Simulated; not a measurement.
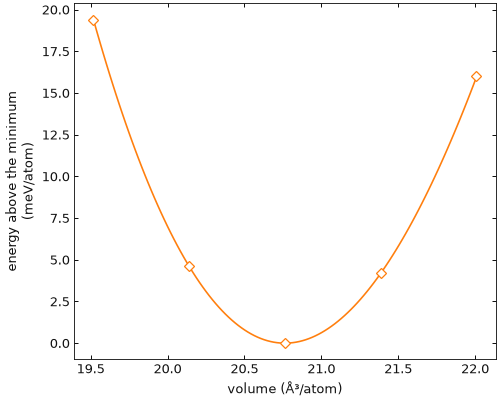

The picture above shows the energy above the minimum against volume.

How it was computed, with an electronic-structure code: third-order Birch-Murnaghan fit to density functional energies at scaled volumes of the given relaxed cell, shape and atoms relaxed at each volume (as far as symmetry leaves them free); energies count from the fitted minimum; plane waves with PAW datasets, Γ-centred k mesh. Level: r2SCAN, no spin polarisation.

**For which of these solids was it computed?**
A. In₂Pt, Fm-3m (No. 225)
B. YCu, Pm-3m (No. 221)
C. NaCuTe, P4/nmm (No. 129)

B, YCu: energy above the minimum from 0.0 meV/atom to 19.4 meV/atom, V0 20.76 Å³/atom, B0 75.3 GPa. The others give: In₂Pt, energy above the minimum from 0.0 meV/atom to 30.2 meV/atom, V0 21.89 Å³/atom, B0 108 GPa; NaCuTe, energy above the minimum from 0.0 meV/atom to 10.6 meV/atom, V0 22.53 Å³/atom, B0 36.9 GPa.

Timing: 15 of the runs behind this (inputs of 2 to 6 atoms) took 9.8 s to 2.3 min of wall time each (median 19 s), on one thread of Arm Neoverse V1 or Arm Neoverse V2. The hosts were shared, and the program was a development build.
